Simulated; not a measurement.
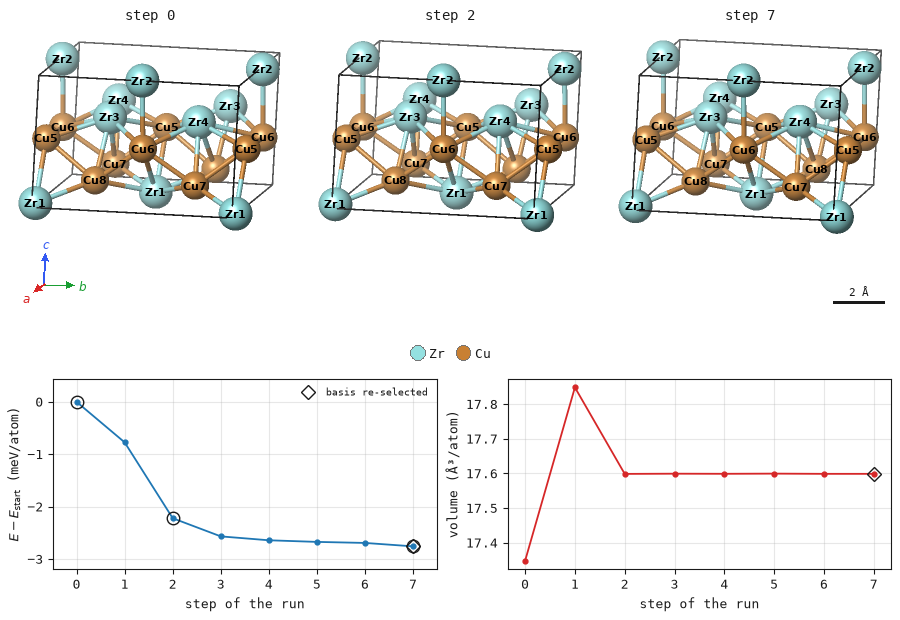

Frames of a relaxation of a crystal of ZrCu (built on the database_8 type), marked on the history of the run. Style: ball-and-stick. Shown: the conventional cell (2 times the calculation's cell), slightly off an axis. Lengths and directions refer to the drawn axes.

Case: structure listed in a database for this formula (Cm, No. 8).

Level of theory: DFT PBE, scalar-relativistic, plane waves, PAW. Settings: plane-wave cutoff 420 eV; k-point mesh 8 × 8 × 8; occupations gaussian; smearing width 0.1 eV; no spin polarisation; cell and atoms relaxed; force threshold 0.01 eV/Å; at most 80 steps.

Describe the path.

Answer. The atom that moves furthest relative to the cell is Zr1 (0.033 Å along [−1 0 −3]). By element the largest moves are Zr 0.033 Å, Cu 0.027 Å. The drawn cell changes as follows: a 6.563 → 6.535 Å (−0.4 %), b 8.232 → 8.278 Å (+0.6 %), c 5.269 → 5.375 Å (+2.0 %), β 102.8° → 104.5°; the volume changes by +1.4 %. Near-neighbour distances that change, for instance: Zr1–Cu5 2.882 → 2.946 Å, Zr2–Cu6 2.659 → 2.719 Å, Zr3–Cu8 2.734 → 2.787 Å, Zr2–Zr3 3.330 → 3.284 Å. The space group stays Cm (No. 8). The energy falls by 2.8 meV per atom in 6 accepted moves (7 points after the start). Largest force component: 0.15 eV/Å at the start, 0.0032 eV/Å at the end. Pressure: 1.93 GPa at the start and −0.01 GPa at the end. The SCF was repeated once at an unchanged geometry on a basis and grid sized afresh for the cell, which shifted the energy by 0.1 meV per atom at most. The run took 8.9 min on 4 threads of Intel(R) Xeon(R) Processor @ 2.50GHz (Skylake/Cascade Lake) (shared host), peak memory 1.4 GiB. Energy changes below include the shifts from bases selected anew. From step 0 to 2: Zr atoms move most (0.02 Å), volume +1.4 %, energy −2.2 meV per atom. From step 2 to 7: Zr2 moves most (0.02 Å), energy −0.5 meV per atom.
